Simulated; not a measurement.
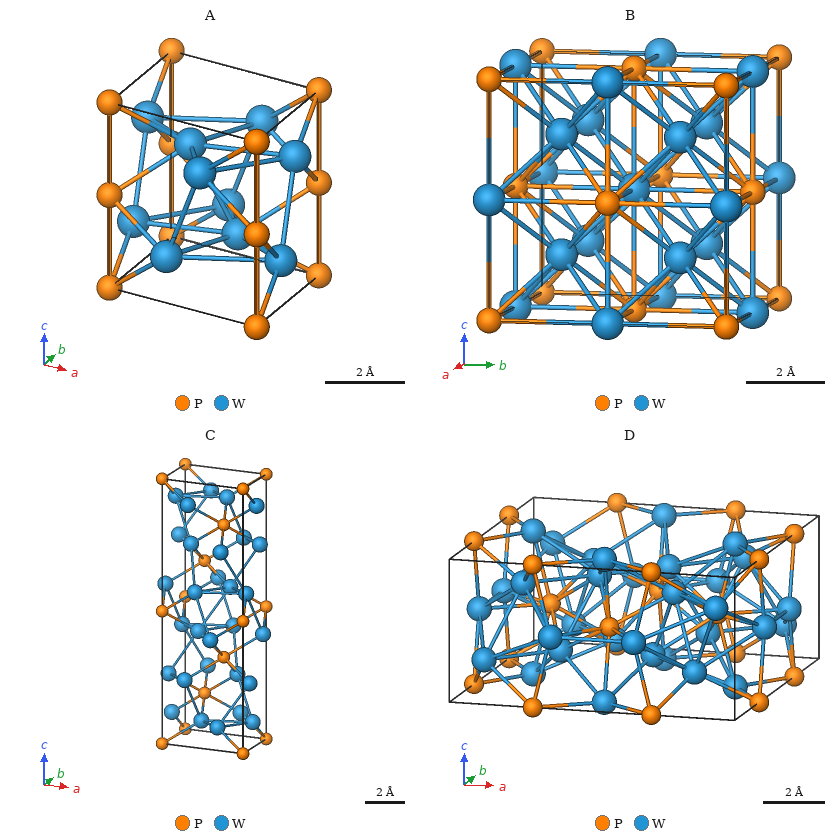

Four structures of PW3, each relaxed to rest (conventional cells in solid outline, small ones repeated, each panel with its own scale). Method: DFT PBE, scalar-relativistic, plane waves, PAW, without spin polarisation.

> Give the type and space group of each panel.

A: 8 atoms a cell on a primitive hexagonal lattice, P6_3/mcm; B: D0₃ (BiF₃ or Fe₃Al type), Fm-3m; C: 24 atoms a cell on a rhombohedral (trigonal R) lattice, R-3c; D: 32 atoms a cell on a body-centred tetragonal lattice, I-42m.

> Which of these is lowest in energy, and how far above it do the others lie?

D, then B (+544 meV/atom), C (+574 meV/atom) and A (+656 meV/atom), energies at zero smearing.

> Collect the results in a table.

| panel | structure | E − E(lowest) (meV/atom) | volume (Å³/atom) | gap (eV) |
| --- | --- | --- | --- | --- |
| D | I-42m | 0 | 14.8 | metal |
| B | Fm-3m | 544 | 15.2 | metal |
| C | R-3c | 574 | 16.3 | metal |
| A | P6_3/mcm | 656 | 15.6 | metal |

Some of these may be structure types tried for this composition rather than known phases, and the most stable form need not be among them. Gaps are taken on the k-mesh or band path of each run.

Time and hardware: 4 timed runs behind this (PBE cell relaxation; inputs of 4 to 16 atoms) took 14 s to 6.7 min of wall time each, on 1 to 4 threads of Arm Neoverse V2 (where recorded). Some hosts were shared with other jobs. The program was a development build.
